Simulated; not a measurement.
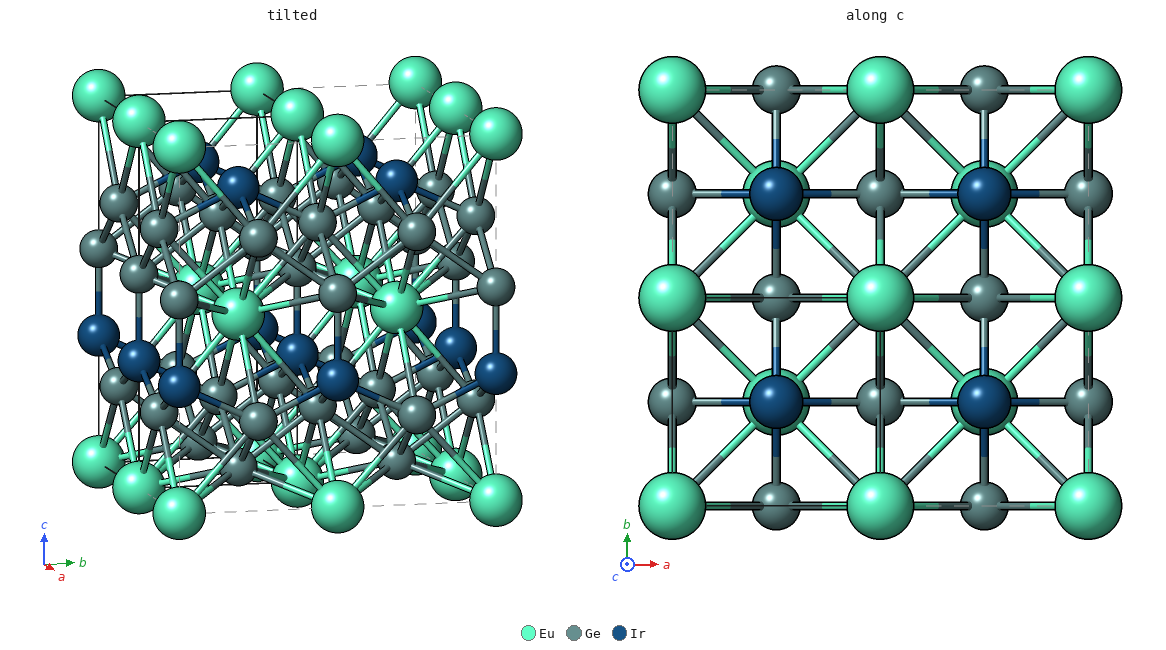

The crystal in a ball-and-stick representation, seen slightly off an axis and along the c axis. Shown are 2×2×1 repeats of the conventional unit cell, one of them outlined in solid lines.

Describe the arrangement of the atoms.

Chemical formula EuGe3Ir. Its lattice is body-centred tetragonal, its space group I4mm (No. 107). The cell comprises 2 formula units: 2 Eu, 6 Ge, 2 Ir. Counting contacts within bonding distance, the coordination numbers are Eu 12, Ge 8 to 9 (mean 8.3) and Ir 5.

The model was built from a structure listed in the Materials Project. It was relaxed at fixed volume with DFT PBE, scalar-relativistic, plane waves, PAW.

A run of the PBE fixed-volume relaxation behind this (5 atoms in its input) took 2.9 min of wall time on 4 threads of Arm Neoverse V2, with a peak memory of 1.1 GiB. The host was shared, so the time is rough. The program was a development build.
